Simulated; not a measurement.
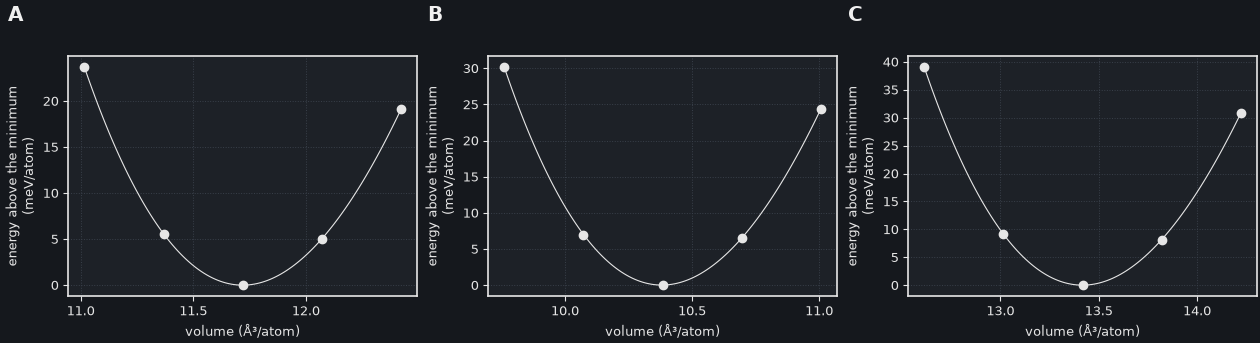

Each panel shows the energy above the minimum against volume for one of these solids: CrAgO₂, R-3m (No. 166); FePt, P4/mmm (No. 123); Ni, Fm-3m (No. 225).

Computed with an electronic-structure code: third-order Birch-Murnaghan fit to density functional energies at scaled volumes of the given relaxed cell, shape and atoms relaxed at each volume (as far as symmetry leaves them free); energies count from the fitted minimum; plane waves with PAW datasets, Γ-centred k mesh. Level: PBEsol, collinear spin. The state reached is ferromagnetic.

Q: Match the panels to the solids.

A: A is CrAgO₂ (energy above the minimum from 0.0 meV/atom to 23.7 meV/atom, V0 11.72 Å³/atom, B0 161 GPa); B is Ni (energy above the minimum from 0.0 meV/atom to 30.2 meV/atom, V0 10.38 Å³/atom, B0 232 GPa); C is FePt (energy above the minimum from 0.1 meV/atom to 39.1 meV/atom, V0 13.42 Å³/atom, B0 229 GPa).

For CrAgO₂, limits of the calculation: a crossing between the sampled k points may be missed; another magnetic order may lie lower.

Timing: 15 of the runs behind this needed 4.4 s to 2.6 min of wall time each (median 58 s), on 1 to 4 threads of Arm Neoverse V1 or Intel Xeon 6975P-C (Granite Rapids). The hosts were shared, and the program was a development build.
